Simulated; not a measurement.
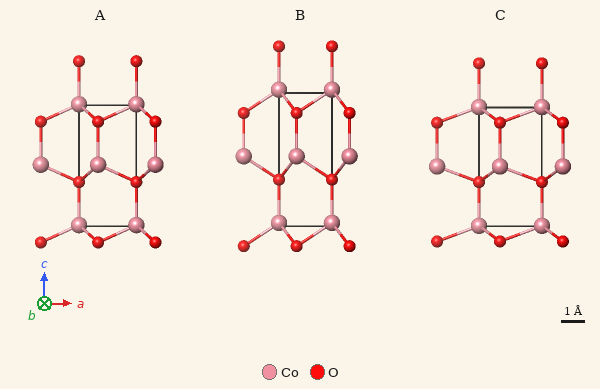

3 geometries from one relaxation of crystalline CoO (set up in P3m1), in shuffled order. Style: ball-and-stick. Shown: the cell of the calculation, along the b axis.

Case: no spin polarisation.

The calculation used DFT PBEsol, scalar-relativistic, plane waves, PAW. Set-up: plane-wave cutoff 420 eV; k-point mesh 18 × 18 × 8; occupations gaussian; smearing width 0.1 eV; no spin polarisation; cell and atoms relaxed; force threshold 0.01 eV/Å; at most 60 steps.

Q: Put them in the order of the run, from the start to the converged end.

A: C, A, B. They are steps 0, 3, 18, at +207 meV per atom, +35.9 meV per atom relative to the last. Over 14 accepted moves (18 points after the start) the energy falls by 207 meV per atom. Largest force component: 0.087 eV/Å at the start, 0.00012 eV/Å at the end. Pressure: −22.21 GPa at the start and 0.00 GPa at the end. The line search rejected the trial step at point 6 of the run, counted from 0. The SCF was repeated 3 times at an unchanged geometry on a basis and grid sized afresh for the cell, which shifted the energy by 4.9 meV per atom at most. The largest moves relative to the cell, 0.13 Å, are those of Co and O atoms. Largest moves by element: Co 0.13 Å, O 0.13 Å. The drawn cell changes as follows: a = b 3.198 → 2.691 Å (−15.9 %), c 5.229 → 5.866 Å (+12.2 %); the volume changes by −20.6 %. Among the contacts that change: Co–O 1.971 → 1.862 Å, Co–O 1.925 → 1.906 Å. Bond angles that change, for instance: Co–O–Co 108.5° → 92.5°, O–Co–O 108.4° → 92.5°, Co–O–Co 110.5° → 123.5°. The space group stays P6_3mc (No. 186).

Limits of the set-up: an element that often carries a moment was run without spin polarisation.

The PBEsol cell relaxation behind this (4 atoms in its input) took 8.8 min on one thread of Intel Xeon Platinum 8488C (Sapphire Rapids), with a peak memory of 0.57 GiB. Launch command: `dft run input.yaml --threads 1 --pin off --max-ram 2560MiB --backend cpu --events-out ev --progress --plain --runs-dir out`. The host was shared, and the program was a development build.
